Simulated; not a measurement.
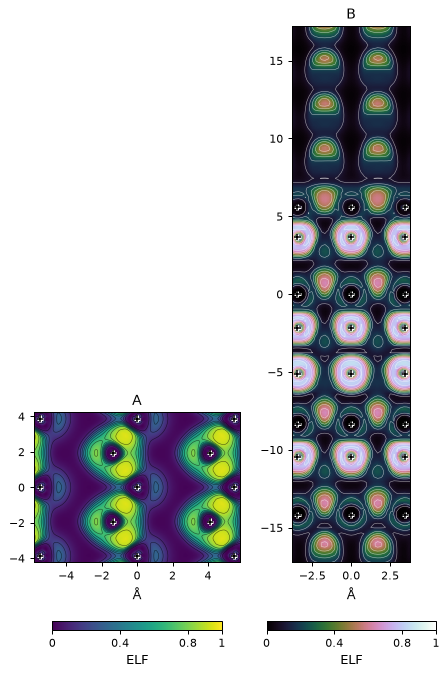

The electron localisation function of 2 systems, each on a plane through atoms (crosses mark nuclei in the plane).

All numbers below come from DFT r2SCAN, scalar-relativistic, plane waves, PAW.

System 1: In3GaN4, the (100) plane of the conventional cell. Space group R3m; a cell that goes back to a database of computed crystals (as listed there, or changed since), not necessarily the ambient phase; not relaxed (largest force 0.5 eV/Å).

```xyz
24
Lattice="1.7276 -2.9922 0.0000 1.7276 2.9922 0.0000 0.0005 0.0003 33.7458" Properties=species:S:1:pos:R:3 pbc="T T T"
In    1.7280    0.9977   26.5114
In    1.7279   -0.9972   15.2629
In    0.0001    0.0001    4.0144
In    1.7279    0.9976   18.1816
In    0.0005    0.0003   29.4304
In    1.7277   -0.9973    6.9331
In    1.7279    0.9976   12.3418
In    0.0005    0.0003   23.5903
In    1.7277   -0.9973    1.0934
Ga    1.7280    0.9977   32.1017
Ga    1.7279   -0.9972   20.8532
Ga    0.0001    0.0001    9.6044
N     1.7280    0.9977   30.1741
N     1.7279   -0.9972   18.9257
N     0.0002    0.0001    7.6772
N     1.7280    0.9977   24.3533
N     1.7279   -0.9972   13.1045
N     0.0001    0.0001    1.8560
N     1.7279    0.9976   21.4077
N     0.0005    0.0003   32.6565
N     1.7277   -0.9973   10.1592
N     1.7279    0.9976   16.0232
N     0.0005    0.0003   27.2720
N     1.7277   -0.9973    4.7747
```

System 2: AlP, the (101) plane of the conventional cell. Space group F-43m.

> Match each panel to its system.

Panel A is system 2, AlP: the plane holds Al and P. Al–P (2.37 Å): the ELF peaks at about 0.95 between the atoms, as expected for localised, covalent bonding. Panel B is system 1, In3GaN4: the plane holds In, Ga and N. Ga–N (1.93 Å): the ELF peaks at about 0.85 in the valence shell of N, 0.7 Å from its nucleus, and is about 0.50 at the midpoint.

Wall times: r2SCAN cell relaxation (2 atoms), 7.1 s on 2 threads of Intel Xeon Platinum 8259CL (Skylake/Cascade Lake); r2SCAN single point (8 atoms), 37 s on 2 threads of Intel Xeon 6975P-C (Granite Rapids). Launch command: `dft run input.yaml --threads 2 --pin off --max-ram 5120MiB --backend cpu --events-out ev --progress --plain --runs-dir out`. Each time covers all that its run computed. The hosts were shared with other jobs. The program was a development build.
